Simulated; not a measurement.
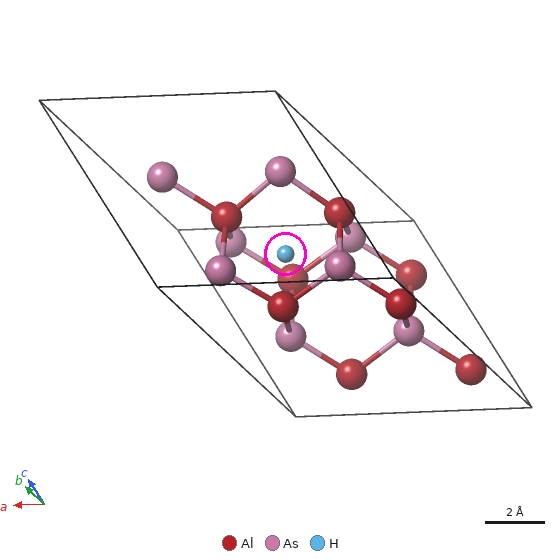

Structure drawing (ball-and-stick), viewed from a general direction. Atoms at the boundary of the supercell (the box) are drawn once for each face, edge or corner they touch. The host is AlAs, in a cell of 16 sites, and the cell carries a charge of -1. A ring marks the defect's site.

Q: Which defect is modelled here, and what are its neighbours?

A: An interstitial hydrogen atom. It has no bonds drawn to it.

The atoms were relaxed in the host's cell with DFT PBE, scalar-relativistic, plane waves, PAW.

Cost: the PBE relaxation behind this (17 atoms in its input) took 4.9 s on 4 threads of Intel Xeon Platinum 8488C (Sapphire Rapids), with a peak memory of 0.87 GiB. The machine was shared, and the program was a development build.
